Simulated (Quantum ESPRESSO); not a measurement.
# Electronic-structure run, with input and output: MoS$_{2}$ (part 2 of 2)

The same run, continued: MoS$_{2}$ (P-6m2, 3 atoms in the cell); Kohn-Sham DFT of a periodic cell, LDA, GBRV 1.5 LDA, no spin polarisation (Quantum ESPRESSO 7.5); cutoff 612.26 eV, 10×10×2 k-mesh, fermi-dirac of 0.05 eV. The structure derives from a Materials Project entry.

Geometry of the input (Å; fractional positions):
```
3.1841  0.0000  0.0000
-1.5921  2.7575  0.0000
0.0000  0.0000  17.3346
Mo 0.0000  0.0000  0.0000
S  0.3333  0.6667  0.9105
S  0.3333  0.6667  0.0895
```

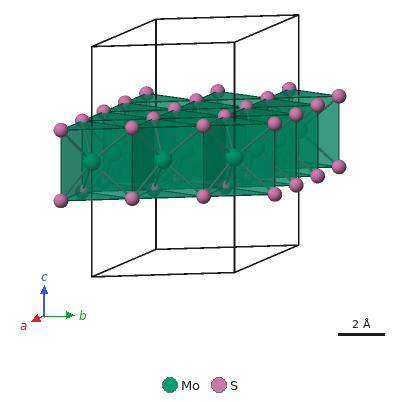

Figure 1. The input geometry (polyhedral view of the 3 × 2 repeat of the cell, with the vacuum cut short, seen slightly off an axis; polyhedra are completed across the faces of the cell).

What the program printed, continued:
```
     negative rho (up, down):  8.426E-04 0.000E+00

     total energy              =    -187.85806490 Ry
     estimated scf accuracy    <       0.11338351 Ry

     iteration #  3     ecut=    45.00 Ry     beta= 0.50
     Davidson diagonalization with overlap
     ethr =  4.31E-04,  avg # of iterations =  2.0

     negative rho (up, down):  8.439E-04 0.000E+00

     total energy              =    -187.88103179 Ry
     estimated scf accuracy    <       0.03760886 Ry

     iteration #  4     ecut=    45.00 Ry     beta= 0.50
     Davidson diagonalization with overlap
     ethr =  1.45E-04,  avg # of iterations =  1.2

     negative rho (up, down):  8.470E-04 0.000E+00

     total energy              =    -187.88572327 Ry
     estimated scf accuracy    <       0.00068879 Ry

     iteration #  5     ecut=    45.00 Ry     beta= 0.50
     Davidson diagonalization with overlap
     ethr =  2.65E-06,  avg # of iterations = 10.8

     negative rho (up, down):  8.474E-04 0.000E+00

     total energy              =    -187.88590789 Ry
     estimated scf accuracy    <       0.00007223 Ry

     iteration #  6     ecut=    45.00 Ry     beta= 0.50
     Davidson diagonalization with overlap
     ethr =  2.78E-07,  avg # of iterations =  2.4

     negative rho (up, down):  8.468E-04 0.000E+00

     total energy              =    -187.88593056 Ry
     estimated scf accuracy    <       0.00000350 Ry

     iteration #  7     ecut=    45.00 Ry     beta= 0.50
     Davidson diagonalization with overlap
     ethr =  1.35E-08,  avg # of iterations =  4.4

     negative rho (up, down):  8.464E-04 0.000E+00

     total energy              =    -187.88593339 Ry
     estimated scf accuracy    <       0.00000017 Ry

     iteration #  8     ecut=    45.00 Ry     beta= 0.50
     Davidson diagonalization with overlap
     ethr =  6.69E-10,  avg # of iterations =  4.6

     negative rho (up, down):  8.463E-04 0.000E+00

     total energy              =    -187.88593347 Ry
     estimated scf accuracy    <       0.00000003 Ry

     iteration #  9     ecut=    45.00 Ry     beta= 0.50
     Davidson diagonalization with overlap
     ethr =  9.84E-11,  avg # of iterations =  2.9

     negative rho (up, down):  8.462E-04 0.000E+00

     total energy              =    -187.88593348 Ry
     estimated scf accuracy    <          1.8E-09 Ry

     iteration # 10     ecut=    45.00 Ry     beta= 0.50
     Davidson diagonalization with overlap
     ethr =  6.96E-12,  avg # of iterations =  4.4

     negative rho (up, down):  8.462E-04 0.000E+00

     End of self-consistent calculation

          k = 0.0000 0.0000 0.0000 (  5193 PWs)   bands (ev):

   -61.1769 -35.3781 -35.1643 -35.1643 -14.5101 -13.1504  -6.0876  -3.1233
    -3.1233  -2.1900  -1.9969  -1.9969  -0.4219   2.3061   2.3061   2.5979
     2.5979   4.9421   5.3694   5.5923

          k = 0.0000 0.0000-0.1221 (  5218 PWs)   bands (ev):

   -61.1769 -35.3781 -35.1643 -35.1643 -14.5101 -13.1504  -6.0876  -3.1233
    -3.1233  -2.1900  -1.9969  -1.9969  -0.4219   2.3061   2.3061   2.5979
     2.5979   5.0785   5.0901   5.7801

          k = 0.0000 0.1535 0.0000 (  5267 PWs)   bands (ev):

   -61.1734 -35.3709 -35.2013 -35.1727 -14.3619 -13.0914  -5.9220  -3.4402
    -2.9682  -2.8536  -2.2252  -1.5538  -0.5036   2.1252   2.2124   2.4310
     2.5620   5.1979   5.5607   6.1093

          k = 0.0000 0.1535-0.1221 (  5264 PWs)   bands (ev):

   -61.1734 -35.3709 -35.2013 -35.1727 -14.3619 -13.0914  -5.9220  -3.4402
    -2.9682  -2.8536  -2.2252  -1.5538  -0.5036   2.1252   2.2125   2.4310
     2.5619   5.2739   5.3994   6.3662

          k = 0.0000 0.3070 0.0000 (  5281 PWs)   bands (ev):

   -61.1639 -35.3519 -35.2970 -35.1946 -13.9512 -12.9284  -5.5605  -4.0711
    -3.6445  -2.7190  -2.5494  -1.5560  -0.8849   1.7658   2.0802   2.1831
     3.0945   5.7693   6.1038   6.7877

          k = 0.0000 0.3070-0.1221 (  5270 PWs)   bands (ev):

   -61.1639 -35.3519 -35.2970 -35.1946 -13.9512 -12.9284  -5.5605  -4.0711
    -3.6445  -2.7190  -2.5494  -1.5560  -0.8849   1.7658   2.0802   2.1831
     3.0945   5.8438   5.9603   6.9942

          k = 0.0000 0.4606 0.0000 (  5249 PWs)   bands (ev):

   -61.1522 -35.4132 -35.3284 -35.2216 -13.3835 -12.7064  -5.5882  -4.4095
    -4.3391  -3.2053  -2.0143  -1.9041  -1.3777   1.8043   1.8044   2.7168
     3.5600   6.5326   6.8578   7.4418

          k = 0.0000 0.4606-0.1221 (  5248 PWs)   bands (ev):

   -61.1522 -35.4132 -35.3284 -35.2216 -13.3835 -12.7064  -5.5882  -4.4095
    -4.3391  -3.2053  -2.0143  -1.9041  -1.3777   1.8043   1.8044   2.7167
     3.5600   6.6199   6.7042   7.6675

          k = 0.0000 0.6141 0.0000 (  5223 PWs)   bands (ev):

   -61.1427 -35.5057 -35.3093 -35.2432 -12.8513 -12.5054  -6.0343  -5.0054
    -4.4132  -3.5374  -2.1730  -1.5888  -1.3094   1.7373   2.0944   3.2186
     3.8223   6.2716   7.2251   7.3647

          k = 0.0000 0.6141-0.1221 (  5220 PWs)   bands (ev):

   -61.1427 -35.5057 -35.3093 -35.2432 -12.8513 -12.5054  -6.0343  -5.0054
    -4.4132  -3.5374  -2.1730  -1.5888  -1.3094   1.7373   2.0944   3.2186
     3.8223   6.2721   7.2199   7.3772

          k = 0.0000-0.7676 0.0000 (  5242 PWs)   bands (ev):

   -61.1391 -35.5407 -35.3020 -35.2515 -12.6226 -12.4223  -6.2515  -5.2350
    -4.5176  -3.6537  -2.2598  -1.4367  -1.0793   1.7646   2.2854   3.3842
     3.9007   5.5731   7.3263   7.7170

          k = 0.0000-0.7676-0.1221 (  5212 PWs)   bands (ev):

   -61.1390 -35.5407 -35.3020 -35.2515 -12.6226 -12.4223  -6.2515  -5.2350
    -4.5176  -3.6537  -2.2598  -1.4367  -1.0793   1.7646   2.2854   3.3842
     3.9007   5.5731   7.3262   7.7178

          k = 0.1330 0.2303 0.0000 (  5277 PWs)   bands (ev):

   -61.1668 -35.3578 -35.2649 -35.1905 -14.0821 -12.9800  -5.6462  -3.9012
    -3.3535  -2.7655  -2.7011  -1.3518  -0.7397   1.8263   1.9821   2.1606
     3.0243   5.6004   5.9305   6.6509

          k = 0.1330 0.2303-0.1221 (  5260 PWs)   bands (ev):

   -61.1668 -35.3578 -35.2649 -35.1905 -14.0821 -12.9800  -5.6462  -3.9012
    -3.3535  -2.7655  -2.7011  -1.3518  -0.7397   1.8263   1.9821   2.1606
     3.0243   5.6580   5.8134   6.8298

          k = 0.1330 0.3838 0.0000 (  5250 PWs)   bands (ev):

   -61.1562 -35.3643 -35.3365 -35.2214 -13.5898 -12.7845  -5.4314  -4.2909
    -4.0300  -3.3713  -2.3656  -1.4888  -1.1936   1.5665   1.9908   2.2135
     3.5715   6.3044   6.6119   7.3259

          k = 0.1330 0.3838-0.1221 (  5266 PWs)   bands (ev):

   -61.1562 -35.3644 -35.3366 -35.2215 -13.5898 -12.7845  -5.4314  -4.2909
    -4.0301  -3.3713  -2.3656  -1.4888  -1.1936   1.5665   1.9908   2.2135
     3.5714   6.3931   6.4638   7.4759

          k = 0.1330 0.5373 0.0000 (  5224 PWs)   bands (ev):

   -61.1456 -35.4619 -35.3152 -35.2525 -13.0293 -12.5652  -5.7374  -4.8098
    -4.2825  -3.6018  -2.2537  -1.8928  -1.2531   1.6639   2.0430   2.7781
     3.8468   6.9316   7.3683   7.4561

          k = 0.1330 0.5373-0.1221 (  5240 PWs)   bands (ev):

   -61.1456 -35.4619 -35.3152 -35.2525 -13.0293 -12.5653  -5.7374  -4.8098
    -4.2825  -3.6018  -2.2537  -1.8928  -1.2531   1.6639   2.0430   2.7781
     3.8468   6.9521   7.2972   7.4946

          k = 0.1330 0.6908 0.0000 (  5219 PWs)   bands (ev):

   -61.1390 -35.5214 -35.3020 -35.2717 -12.6322 -12.4142  -6.0579  -5.2976
    -4.4311  -3.6452  -2.1988  -2.1167  -0.9621   1.7842   2.2861   3.3025
     3.7453   5.9413   7.8719   8.0012

          k = 0.1330 0.6908-0.1221 (  5218 PWs)   bands (ev):

   -61.1390 -35.5214 -35.3020 -35.2717 -12.6322 -12.4142  -6.0579  -5.2976
    -4.4311  -3.6452  -2.1988  -2.1167  -0.9621   1.7842   2.2861   3.3025
     3.7453   5.9414   7.8701   8.0063

          k = 0.2659 0.4606 0.0000 (  5241 PWs)   bands (ev):

   -61.1467 -35.4329 -35.3175 -35.2686 -13.0968 -12.5852  -5.5360  -4.6917
    -4.1594  -3.7661  -2.7135  -1.6248  -1.2500   1.5704   2.0785   2.3936
     3.9660   7.0676   7.3765   7.9264

          k = 0.2659 0.4606-0.1221 (  5238 PWs)   bands (ev):

   -61.1467 -35.4329 -35.3175 -35.2686 -13.0968 -12.5852  -5.5360  -4.6917
    -4.1594  -3.7661  -2.7135  -1.6248  -1.2500   1.5704   2.0785   2.3936
     3.9660   7.1439   7.2445   7.9850

          k = 0.2659 0.6141 0.0000 (  5204 PWs)   bands (ev):

   -61.1390 -35.4808 -35.3137 -35.3020 -12.6475 -12.4011  -5.6760  -5.3887
    -4.1583  -3.6645  -3.1307  -2.0518  -0.9926   1.7300   2.3344   2.7314
     4.0839   6.7405   8.0198   8.1691

          k = 0.2659 0.6141-0.1221 (  5216 PWs)   bands (ev):

   -61.1390 -35.4808 -35.3137 -35.3021 -12.6475 -12.4011  -5.6760  -5.3887
    -4.1583  -3.6645  -3.1307  -2.0518  -0.9926   1.7300   2.3344   2.7314
     4.0839   6.7409   8.0307   8.1434

          k = 0.2659 0.7676 0.0000 (  5190 PWs)   bands (ev):

   -61.1361 -35.4975 -35.3323 -35.2961 -12.4603 -12.3238  -5.6963  -5.6572
    -4.3674  -3.5310  -3.1714  -2.3146  -0.7376   1.5395   2.7216   2.8884
     4.0803   6.1370   8.2284   8.6989

          k = 0.2659 0.7676-0.1221 (  5208 PWs)   bands (ev):

   -61.1361 -35.4976 -35.3323 -35.2962 -12.4603 -12.3238  -5.6963  -5.6572
    -4.3674  -3.5310  -3.1714  -2.3146  -0.7376   1.5395   2.7215   2.8884
     4.0803   6.1370   8.2285   8.6975

          k = 0.3989 0.6908 0.0000 (  5200 PWs)   bands (ev):

   -61.1350 -35.4639 -35.3803 -35.2939 -12.3969 -12.2846  -5.8182  -5.3020
    -4.2826  -3.9028  -3.4074  -2.4201  -0.6160   1.3089   2.6416   2.9592
     4.3460   6.6260   7.3160   8.8266

          k = 0.3989 0.6908-0.1221 (  5212 PWs)   bands (ev):

   -61.1350 -35.4639 -35.3803 -35.2939 -12.3969 -12.2846  -5.8182  -5.3020
    -4.2826  -3.9028  -3.4074  -2.4201  -0.6160   1.3089   2.6416   2.9592
     4.3460   6.6261   7.3161   8.8242

     the Fermi energy is     0.4186 ev

!    total energy              =    -187.88593348 Ry
     estimated scf accuracy    <          1.2E-10 Ry
     smearing contrib. (-TS)   =      -0.00000000 Ry
     internal energy E=F+TS    =    -187.88593348 Ry

     The total energy is F=E-TS. E is the sum of the following terms:
     one-electron contribution =    -901.97741393 Ry
     hartree contribution      =     451.90234170 Ry
     xc contribution           =     -36.06544459 Ry
     ewald contribution        =     298.25458333 Ry

     convergence has been achieved in  10 iterations

     negative rho (up, down):  8.462E-04 0.000E+00

     Forces acting on atoms (cartesian axes, Ry/au):

     atom    1 type  1   force =     0.00000000    0.00000000    0.00000000
     atom    2 type  2   force =     0.00000000    0.00000000    0.01519278
     atom    3 type  2   force =     0.00000000    0.00000000   -0.01519278

     Total force =     0.021486     Total SCF correction =     0.000014

     Computing stress (Cartesian axis) and pressure

     negative rho (up, down):  8.462E-04 0.000E+00
          total   stress  (Ry/bohr**3)                   (kbar)     P=      -20.92
  -0.00016807   0.00000000   0.00000000          -24.72        0.00        0.00
   0.00000000  -0.00016807  -0.00000000            0.00      -24.72       -0.00
  -0.00000000   0.00000000  -0.00009040           -0.00        0.00      -13.30

=------------------------------------------------------------------------------=
   JOB DONE.
=------------------------------------------------------------------------------=
```

Results in brief:

```csv
quantity,value
outcome,converged
space group (tolerance 0.01 Å),P-6m2 (187)
electrons treated,26
free energy,−2556.3184 eV
Fermi energy of the self-consistent step,0.419 eV
gap on the k-point mesh,1.73 eV
gap on the band path,1.58 eV
pressure,−2.09 GPa
largest force (length of the vector),0.391 eV/Å
hardware,"2 threads of Arm Neoverse V1, 24 GiB of memory available, shared host"
wall time,1.9 min (CPU time 3.8 min)
peak memory,0.6 GiB
```

Notes:

Further notes kept with the run: eigenvalues not converged. Notes on the run: negative rho.
